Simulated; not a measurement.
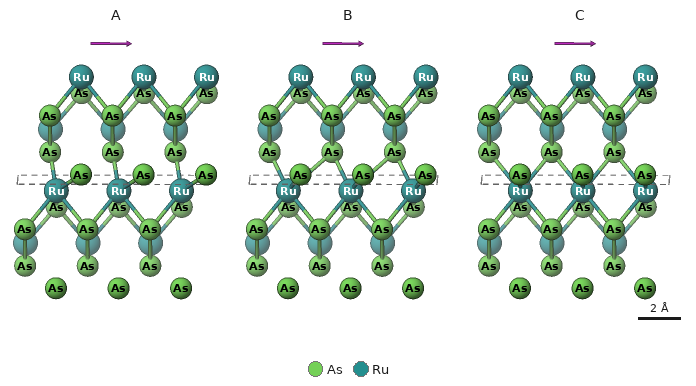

Crystalline As₂Ru (Pnnm): the crystal above a cut along the (1 0 0) plane of the conventional cell (between a plane of Ru below and one of As above, 0.94 Å apart) is slid rigidly by fractions of an in-plane lattice vector 3.01 Å long (a generalised stacking fault). One cut stands in each cell, which starts 11.0 Å high; nothing is relaxed, and the dashed outline marks the cut, the arrow on top the direction of slip. Style: ball-and-stick. Shown: the layers on both sides of the cut, from the side, nearly along the cut plane.

Computed with DFT PBE, scalar-relativistic, plane waves, PAW. (plane-wave cutoff 420 eV; k-point mesh 6 × 11 × 3; occupations gaussian; smearing width 0.05 eV; no spin polarisation). Energies (free energies at the smearing named) are counted from the relaxed crystal.

Q: Rank the frames from lowest to highest energy.

A: Lowest first: C (the slip 0.00, 0 mJ/m²), B (the slip 0.20, 983 mJ/m²), A (the slip 0.40, 2842 mJ/m²). Over the whole scan: the curve starts and ends at zero, since a full lattice vector restores the crystal. Its highest computed point is 2842 mJ/m² at slip 0.40 and 0.60. The points are too sparse to place its extrema closely. Relaxation across the fault would lower the values. The band gap on the mesh, 0.49 eV in the reference, closes at 0.40.

Timing: 5 of the runs behind this (PBE single point; inputs of 12 atoms) took 39 s to 2.9 min of wall time each (median 1.7 min), on 2 threads of Arm Neoverse V2. Launch command: `dft run input.yaml --threads 2 --pin off --max-ram 5120MiB --backend cpu --events-out ev --progress --plain --runs-dir out`. The hosts were shared, so the times are rough. The program was a development build.
